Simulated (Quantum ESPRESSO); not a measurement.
## Run report: FeCo, projected density-of-states run (part 1 of 2)

FeCo (Pm-3m, 2 atoms in the cell), computed with Kohn-Sham DFT of a periodic cell, vdW-DF-cx, DFT+U, GBRV 1.5 PBE, spin-polarised (Quantum ESPRESSO 7.5).

The structure derives from an entry of the Crystallography Open Database. The run did not end well.

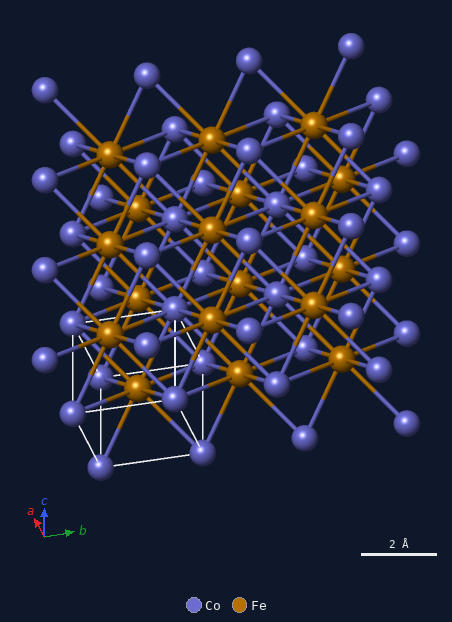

Fig. 1: The input geometry (ball-and-stick view of the cell of the calculation, repeated 2 × 3 × 3, seen at an oblique angle). Near neighbours in the crystal (not all of them lie inside the picture): Co has 8 Fe at 2.47 Å; Fe has 8 Co at 2.47 Å.

The input
```
&CONTROL
  calculation = 'scf'
  prefix = 'pwscf'
  outdir = './tmp'
  pseudo_dir = './pseudo'
  tprnfor = .true.
  tstress = .true.
  disk_io = 'low'
/
&SYSTEM
  ibrav = 0
  nat = 2
  ntyp = 2
  ecutwfc = 45
  ecutrho = 360
  nbnd = 27
  input_dft = 'vdw-df-cx'
  occupations = 'smearing'
  smearing = 'fd'
  degauss = 0.00183747
  nspin = 2
  starting_magnetization(1) = 0.1176
  starting_magnetization(2) = 0.1875
  starting_ns_eigenvalue(1,1,1) = 0.726
  starting_ns_eigenvalue(2,1,1) = 0.797
  starting_ns_eigenvalue(3,1,1) = 0.223
  starting_ns_eigenvalue(4,1,1) = 0.799
  starting_ns_eigenvalue(5,1,1) = 0.135
  starting_ns_eigenvalue(1,2,1) = 0.565
  starting_ns_eigenvalue(2,2,1) = 0.616
  starting_ns_eigenvalue(3,2,1) = 0.745
  starting_ns_eigenvalue(4,2,1) = 0.98
  starting_ns_eigenvalue(5,2,1) = 0.959
  nosym = .true.
  starting_ns_eigenvalue(1,1,2) = 0.66
  starting_ns_eigenvalue(2,1,2) = 0.403
  starting_ns_eigenvalue(3,1,2) = 0.219
  starting_ns_eigenvalue(4,1,2) = 0.121
  starting_ns_eigenvalue(5,1,2) = 0.034
  starting_ns_eigenvalue(1,2,2) = 0.769
  starting_ns_eigenvalue(2,2,2) = 0.049
  starting_ns_eigenvalue(3,2,2) = 0.499
  starting_ns_eigenvalue(4,2,2) = 0.956
  starting_ns_eigenvalue(5,2,2) = 0.744
/
&ELECTRONS
  conv_thr = 4d-10
  electron_maxstep = 120
  mixing_beta = 0.3
/
ATOMIC_SPECIES
Co    58.9332 co_pbe_v1.2.uspp.F.UPF
Fe    55.8450 fe_pbe_v1.5.uspp.F.UPF
CELL_PARAMETERS angstrom
   2.8570000000    0.0000000000    0.0000000000
   0.0000000000    2.8570000000    0.0000000000
   0.0000000000    0.0000000000    2.8570000000
ATOMIC_POSITIONS crystal
Co     0.0000000000    0.0000000000    0.0000000000
Fe     0.5000000000    0.5000000000    0.5000000000
K_POINTS automatic
4 4 4 0 0 0
HUBBARD {ortho-atomic}
U Co-3d 5.3
U Fe-3d 4.0
```

Launched with:
```bash
OMP_NUM_THREADS=1 pw.x -in pw.in > pw.out
```

Output
```
This program is part of the open-source Quantum ESPRESSO suite
     for quantum simulation of materials; please cite
         "P. Giannozzi et al., J. Phys.:Condens. Matter 21 395502 (2009);
         "P. Giannozzi et al., J. Phys.:Condens. Matter 29 465901 (2017);
         "P. Giannozzi et al., J. Chem. Phys. 152 154105 (2020);
          URL
     in publications or presentations arising from this work. More details at

     IMPORTANT: XC functional enforced from input :
     Exchange-correlation= VDW-DF-CX
                           (   1   4  27   0   1   0   0)
     Any further DFT definition will be discarded
     Please, verify this is what you really want

     G-vector sticks info
     --------------------
     sticks:   dense  smooth     PW     G-vecs:    dense   smooth      PW
     Sum         845     421    137                18037     6403    1213

     Using Slab Decomposition

     bravais-lattice index     =            0
     lattice parameter (alat)  =       5.3989  a.u.
     unit-cell volume          =     157.3719 (a.u.)^3
     number of atoms/cell      =            2
     number of atomic types    =            2
     number of electrons       =        33.00
     number of Kohn-Sham states=           27
     kinetic-energy cutoff     =      45.0000  Ry
     charge density cutoff     =     360.0000  Ry
     scf convergence threshold =      4.0E-10
     mixing beta               =       0.3000
     number of iterations used =            8  plain     mixing
     Exchange-correlation= VDW-DF-CX
                           (   1   4  27   0   1   0   0)
     Hubbard projectors: ortho-atomic
     Hubbard parameters of DFT+U (Dudarev formulation) in eV:
     U(Co-3d) =  5.3000
     U(Fe-3d) =  4.0000

     Internal variables: lda_plus_u =T, lda_plus_u_kind = 0

     Internal variables: orbital_resolved =F, hub_pot_fix =F, apply_U = F

     celldm(1)=   5.398948  celldm(2)=   0.000000  celldm(3)=   0.000000
     celldm(4)=   0.000000  celldm(5)=   0.000000  celldm(6)=   0.000000

     crystal axes: (cart. coord. in units of alat)
               a(1) = (   1.000000   0.000000   0.000000 )
               a(2) = (   0.000000   1.000000   0.000000 )
               a(3) = (   0.000000   0.000000   1.000000 )

     reciprocal axes: (cart. coord. in units 2 pi/alat)
               b(1) = (  1.000000  0.000000  0.000000 )
               b(2) = (  0.000000  1.000000  0.000000 )
               b(3) = (  0.000000  0.000000  1.000000 )

     PseudoPot. # 1 for Co read from file:
     co_pbe_v1.2.uspp.F.UPF
     Pseudo is Ultrasoft + core correction, Zval = 17.0
     Generated by new atomic code, or converted to UPF format
     Using radial grid of  863 points,  6 beta functions with:
                l(1) =   0
                l(2) =   0
                l(3) =   1
                l(4) =   1
                l(5) =   2
                l(6) =   2
     Q(r) pseudized with  8 coefficients,  rinner =    1.200   1.200   1.200
                                                       1.200   1.200

     PseudoPot. # 2 for Fe read from file:
     fe_pbe_v1.5.uspp.F.UPF
     Pseudo is Ultrasoft + core correction, Zval = 16.0
     Generated by new atomic code, or converted to UPF format
     Using radial grid of  861 points,  6 beta functions with:
                l(1) =   0
                l(2) =   0
                l(3) =   1
                l(4) =   1
                l(5) =   2
                l(6) =   2
     Q(r) pseudized with  8 coefficients,  rinner =    1.000   1.000   1.000
                                                       1.000   1.000

     atomic species   valence    mass     pseudopotential
     Co               17.00    58.93320     Co( 1.00)
     Fe               16.00    55.84500     Fe( 1.00)

     Starting magnetic structure
     atomic species   magnetization
     Co              0.118
     Fe              0.188

     No symmetry found

   Cartesian axes

     site n.     atom                  positions (alat units)
         1        Co     tau(   1) = (   0.0000000   0.0000000   0.0000000  )
         2        Fe     tau(   2) = (   0.5000000   0.5000000   0.5000000  )

     number of k points=    36  Fermi-Dirac smearing, width (Ry)=  0.0018
                       cart. coord. in units 2pi/alat
        k(    1) = (   0.0000000   0.0000000   0.0000000), wk =   0.0156250
        k(    2) = (   0.0000000   0.0000000   0.2500000), wk =   0.0312500
        k(    3) = (   0.0000000   0.0000000  -0.5000000), wk =   0.0156250
        k(    4) = (   0.0000000   0.2500000   0.0000000), wk =   0.0312500
        k(    5) = (   0.0000000   0.2500000   0.2500000), wk =   0.0312500
        k(    6) = (   0.0000000   0.2500000  -0.5000000), wk =   0.0312500
        k(    7) = (   0.0000000   0.2500000  -0.2500000), wk =   0.0312500
        k(    8) = (   0.0000000  -0.5000000   0.0000000), wk =   0.0156250
        k(    9) = (   0.0000000  -0.5000000   0.2500000), wk =   0.0312500
        k(   10) = (   0.0000000  -0.5000000  -0.5000000), wk =   0.0156250
        k(   11) = (   0.2500000   0.0000000   0.0000000), wk =   0.0312500
        k(   12) = (   0.2500000   0.0000000   0.2500000), wk =   0.0312500
        k(   13) = (   0.2500000   0.0000000  -0.5000000), wk =   0.0312500
        k(   14) = (   0.2500000   0.0000000  -0.2500000), wk =   0.0312500
        k(   15) = (   0.2500000   0.2500000   0.0000000), wk =   0.0312500
        k(   16) = (   0.2500000   0.2500000   0.2500000), wk =   0.0312500
        k(   17) = (   0.2500000   0.2500000  -0.5000000), wk =   0.0312500
        k(   18) = (   0.2500000   0.2500000  -0.2500000), wk =   0.0312500
        k(   19) = (   0.2500000  -0.5000000   0.0000000), wk =   0.0312500
        k(   20) = (   0.2500000  -0.5000000   0.2500000), wk =   0.0312500
        k(   21) = (   0.2500000  -0.5000000  -0.5000000), wk =   0.0312500
        k(   22) = (   0.2500000  -0.5000000  -0.2500000), wk =   0.0312500
        k(   23) = (   0.2500000  -0.2500000   0.0000000), wk =   0.0312500
        k(   24) = (   0.2500000  -0.2500000   0.2500000), wk =   0.0312500
        k(   25) = (   0.2500000  -0.2500000  -0.5000000), wk =   0.0312500
        k(   26) = (   0.2500000  -0.2500000  -0.2500000), wk =   0.0312500
        k(   27) = (  -0.5000000   0.0000000   0.0000000), wk =   0.0156250
        k(   28) = (  -0.5000000   0.0000000   0.2500000), wk =   0.0312500
        k(   29) = (  -0.5000000   0.0000000  -0.5000000), wk =   0.0156250
        k(   30) = (  -0.5000000   0.2500000   0.0000000), wk =   0.0312500
        k(   31) = (  -0.5000000   0.2500000   0.2500000), wk =   0.0312500
        k(   32) = (  -0.5000000   0.2500000  -0.5000000), wk =   0.0312500
        k(   33) = (  -0.5000000   0.2500000  -0.2500000), wk =   0.0312500
        k(   34) = (  -0.5000000  -0.5000000   0.0000000), wk =   0.0156250
        k(   35) = (  -0.5000000  -0.5000000   0.2500000), wk =   0.0312500
        k(   36) = (  -0.5000000  -0.5000000  -0.5000000), wk =   0.0156250

     Dense  grid:    18037 G-vectors     FFT dimensions: (  36,  36,  36)

     Smooth grid:     6403 G-vectors     FFT dimensions: (  24,  24,  24)

     Check: negative core charge=   -0.000021
     Generating pointlists ...
     new r_m :   0.3572 (alat units)  1.9287 (a.u.) for type    1
     new r_m :   0.3572 (alat units)  1.9287 (a.u.) for type    2

     Initial potential from superposition of free atoms

     starting charge      31.0000, renormalised to      33.0000

     %%%%%%%%%%%%%%%%%%%%%%%%%%%%%%%%%%%%%%%%%%%%%%%%%%%%%%%%%%%%%%%%%%%%%%%%
     %                                                                      %
     % You are using vdW-DF, which was implemented by the Thonhauser group. %
     % Please cite the following two papers that made this development      %
     % possible and the two reviews that describe the various versions:     %
     %                                                                      %
     %   T. Thonhauser et al., PRL 115, 136402 (2015).                      %
     %   T. Thonhauser et al., PRB 76, 125112 (2007).                       %
     %   K. Berland et al., Rep. Prog. Phys. 78, 066501 (2015).             %
     %   D.C. Langreth et al., J. Phys.: Condens. Matter 21, 084203 (2009). %
     %                                                                      %
     % If you are calculating stress with vdW-DF, please also cite:         %
     %                                                                      %
     %   R. Sabatini et al., J. Phys.: Condens. Matter 24, 424209 (2012).   %
     %   C.M. Frostenson et al., Electr. Struct. 4, 014001 (2022).          %
     %                                                                      %
     %%%%%%%%%%%%%%%%%%%%%%%%%%%%%%%%%%%%%%%%%%%%%%%%%%%%%%%%%%%%%%%%%%%%%%%%

     %%%%%%%%%%%%%%%%%%%%%%%%%%%%%%%%%%%%%%%%%%%%%%%%%%%%%%%%%%%%%%%%%%%%%%%%
     %                                                                      %
     %  vdW-DF NEWS:                                                        %
     %                                                                      %
     %  * vdW-DF3 is now available. DOI: 10.1021/acs.jctc.0c00471           %
     %    use with input_dft = 'vdW-DF3-opt1' or 'vdW-DF3-opt2'             %
     %                                                                      %
     %  * Unscreened and range-separated hybrid vdW-DF-cx functionals       %
     %    DOI: 10.1063/1.4986522 and 10.1088/1361-648X/ac2ad2               %
     %    use with input_dft = 'vdW-DF-cx0'    and 'vdW-DF-ahcx'            %
     %  * Unscreened and range-separated hybrid vdW-DF2-b86r functionals    %
     %    DOI: 10.1063/1.4986522 and DOI: 10.1103/PhysRevX.12.041003        %
     %    use with input_dft = 'vdW-DF2-br0' and 'vdW-DF2-ahbr'             %
     %                                                                      %
     %%%%%%%%%%%%%%%%%%%%%%%%%%%%%%%%%%%%%%%%%%%%%%%%%%%%%%%%%%%%%%%%%%%%%%%%

     STARTING HUBBARD OCCUPATIONS:

     =================== HUBBARD OCCUPATIONS ===================
     ------------------------ ATOM    1 ------------------------
     Tr[ns(  1)] (up, down, total) =   5.00000  2.00000  7.00000
     Atomic magnetic moment for atom   1 =   3.00000
     SPIN  1
     eigenvalues:
       1.000  1.000  1.000  1.000  1.000
     eigenvectors (columns):
       1.000  0.000  0.000  0.000  0.000
       0.000  1.000  0.000  0.000  0.000
       0.000  0.000  1.000  0.000  0.000
       0.000  0.000  0.000  1.000  0.000
       0.000  0.000  0.000  0.000  1.000
     occupation matrix ns (before diag.):
       1.000  0.000  0.000  0.000  0.000
       0.000  1.000  0.000  0.000  0.000
       0.000  0.000  1.000  0.000  0.000
       0.000  0.000  0.000  1.000  0.000
       0.000  0.000  0.000  0.000  1.000
     SPIN  2
     eigenvalues:
       0.400  0.400  0.400  0.400  0.400
     eigenvectors (columns):
       1.000  0.000  0.000  0.000  0.000
       0.000  1.000  0.000  0.000  0.000
       0.000  0.000  1.000  0.000  0.000
       0.000  0.000  0.000  1.000  0.000
       0.000  0.000  0.000  0.000  1.000
     occupation matrix ns (before diag.):
       0.400  0.000  0.000  0.000  0.000
       0.000  0.400  0.000  0.000  0.000
       0.000  0.000  0.400  0.000  0.000
       0.000  0.000  0.000  0.400  0.000
       0.000  0.000  0.000  0.000  0.400
     ------------------------ ATOM    2 ------------------------
     Tr[ns(  2)] (up, down, total) =   5.00000  0.00000  5.00000
     Atomic magnetic moment for atom   2 =   5.00000
     SPIN  1
     eigenvalues:
       1.000  1.000  1.000  1.000  1.000
     eigenvectors (columns):
       1.000  0.000  0.000  0.000  0.000
       0.000  1.000  0.000  0.000  0.000
       0.000  0.000  1.000  0.000  0.000
       0.000  0.000  0.000  1.000  0.000
       0.000  0.000  0.000  0.000  1.000
     occupation matrix ns (before diag.):
       1.000  0.000  0.000  0.000  0.000
       0.000  1.000  0.000  0.000  0.000
       0.000  0.000  1.000  0.000  0.000
       0.000  0.000  0.000  1.000  0.000
       0.000  0.000  0.000  0.000  1.000
     SPIN  2
     eigenvalues:
       0.000  0.000  0.000  0.000  0.000
     eigenvectors (columns):
       1.000  0.000  0.000  0.000  0.000
       0.000  1.000  0.000  0.000  0.000
       0.000  0.000  1.000  0.000  0.000
       0.000  0.000  0.000  1.000  0.000
       0.000  0.000  0.000  0.000  1.000
     occupation matrix ns (before diag.):
       0.000  0.000  0.000  0.000  0.000
       0.000  0.000  0.000  0.000  0.000
       0.000  0.000  0.000  0.000  0.000
       0.000  0.000  0.000  0.000  0.000
       0.000  0.000  0.000  0.000  0.000

     Number of occupied Hubbard levels =   12.0000
```

Timing: the Quantum ESPRESSO run behind this (2 atoms in its input) lasted 5.4 min of wall time on one thread of Arm Neoverse V1. The host was shared with other jobs, which can slow a run.
